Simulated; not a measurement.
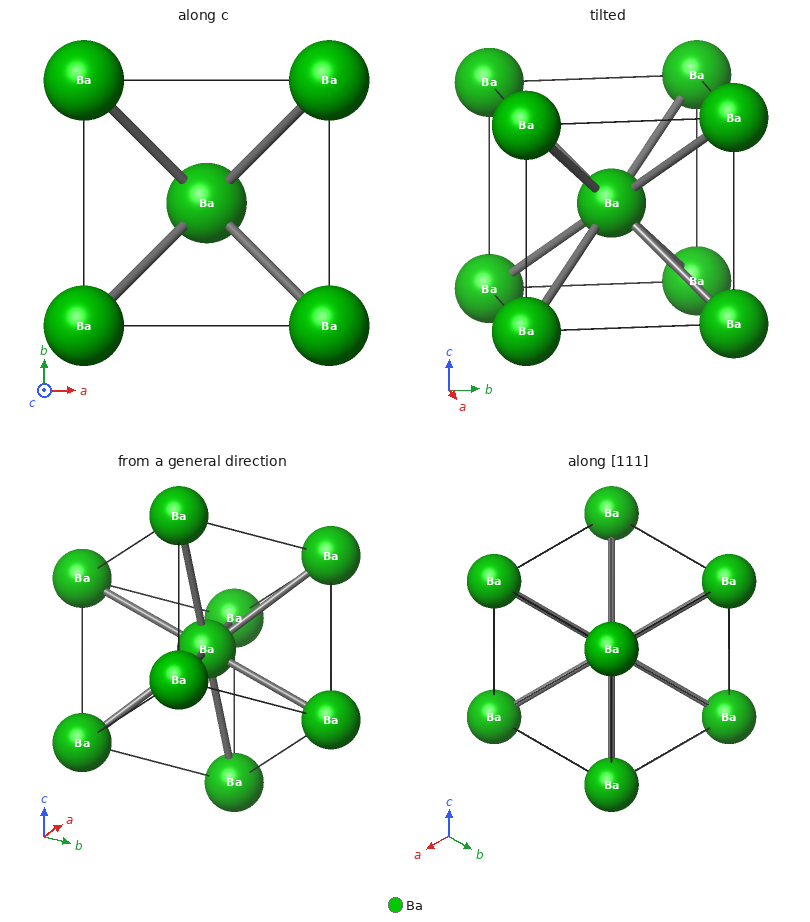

Ball-and-stick drawing of the structure, looking along the c axis, slightly off an axis, from a general direction and along [111]. The edges of the conventional unit cell are marked.

> How many atoms does the box hold, once sharing is allowed for?

2 (barium), counting shared atoms by their share.

> Which of the Bravais lattices applies?

Body-centred cubic.

> To which structure type does it belong?

Body-centred cubic (W type).

> Describe the environment of the Ba atoms.

Each Ba has eight Ba in a cubic arrangement.

> Is the bonded network molecular, chain-like, layered or three-dimensional?

The bonds build a three-dimensional framework.

Origin of the cell: a measured structure from the Crystallography Open Database. The cell was then strained or its atoms displaced on purpose. The program was used for an electronic-structure calculation on it.

Run time: the PBEsol single point behind this took 3.5 s (wall time) on one thread of Arm Neoverse V2, with a peak memory of 0.34 GiB. The host was shared with other jobs. The program was a development build.
